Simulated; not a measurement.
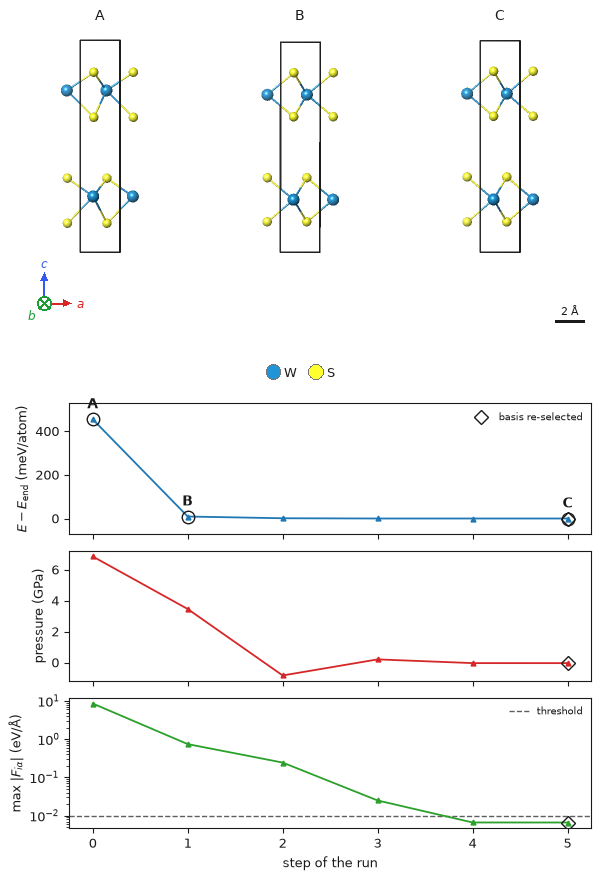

Frames of a relaxation of crystalline WS₂ (set up in P1), marked on the history of the run. A ball-and-stick model of the cell of the calculation, seen along the b axis.

Case: all S atoms moved 0.3 Å in one direction; relaxed back.

Computed with DFT PBE, scalar-relativistic, plane waves, PAW.

Input
```yaml
crystal:
  lattice:
    - [3.1877810965, 0.0, 0.0]
    - [-1.5938905483, 2.7606994113, 0.0]
    - [0.0, 0.0, 14.7749686149]
  atoms:
    - { symbol: W, position: [0.3241420629, 0.6583859911, 0.2634034617] }
    - { symbol: W, position: [0.6574753962, 0.3250526577, 0.7634034617] }
    - { symbol: S, position: [0.3379289685, 0.6708070045, 0.636967942] }
    - { symbol: S, position: [0.6712623019, 0.3374736711, 0.136967942] }
    - { symbol: S, position: [0.3379289685, 0.6708070045, 0.8496285964] }
    - { symbol: S, position: [0.6712623019, 0.3374736711, 0.3496285964] }
basis:
  ecutwfc: 420
kpoints:
  mp_grid: { grid: [12, 12, 2] }
hamiltonian:
  xc: pbe
scf:
  occupations: { method: gaussian, width: 0.05 }
output:
  forces: true
  stress: true
  eigenvalues: true
relax:
  adjacent_minimum: "off"
  f_tol: 0.01
  max_steps: 80
  cell: { stress_tol: 0.1 }
```

Run as
```bash
dft run input.yaml --threads 2 --pin off --max-ram 5120MiB --backend cpu --events-out ev --progress --plain --runs-dir out
```

What happens along the run?

Answer. The largest moves relative to the cell, 0.20 Å, are those of W1 and W2. W1 goes along [1 1 −2]. By element the largest moves are W 0.20 Å, S 0.10 Å. Cell: a = b 3.188 → 3.189 Å (0.0 %), c 14.775 → 14.737 Å (−0.3 %). Volume −0.2 %. Among the contacts that change: W1–S4 2.647 → 2.420 Å, W1–S6 2.207 → 2.420 Å, W1–S4 (another image) 2.625 → 2.420 Å, W2–S3 2.620 → 2.420 Å. Bond angles that change, for instance: S5–W2–S5 91.6° → 82.4°, W2–S5–W2 91.6° → 82.4°, S5–W2–S5 90.7° → 82.4°. The space group (tolerance 0.01 Å) goes from Cc (No. 9) to P6_3/mmc (No. 194). Over 4 accepted moves (5 points after the start) the energy falls by 454 meV per atom. Largest force component: 8.6 eV/Å at the start, 0.0066 eV/Å at the end. Pressure: 6.85 GPa at the start and −0.04 GPa at the end. At 1 point the geometry stayed and the basis and grid were re-selected for the new cell (energy shift of less than 0.05 meV per atom at most each time). The run took 2.9 min on 2 threads of Arm Neoverse V1, on a shared host, peak memory 0.72 GiB. Energy changes below include the shifts from bases selected anew. From step 0 to 1: W atoms move most (0.20 Å), volume −1.1 %, energy −445 meV per atom. From step 1 to 5: S atoms move most (0.03 Å), volume +0.9 %, energy −9.1 meV per atom.

```
step  E − E(0), meV/atom  largest force component, eV/Å  pressure, GPa  volume, Å³/atom                      note
   0                0.00                         8.5879           6.85           21.671                          
   1             -445.39                         0.7451           3.46           21.430                          
   2             -453.33                         0.2449          -0.83           21.578                          
   3             -454.44                         0.0249           0.20           21.576                          
   4             -454.45                         0.0066          -0.04           21.626                          
   5             -454.45                         0.0066          -0.04           21.626  same geometry, new basis
```

Limits of the set-up: without a dispersion correction the spacing of layers or molecules that only dispersion holds together is unreliable.
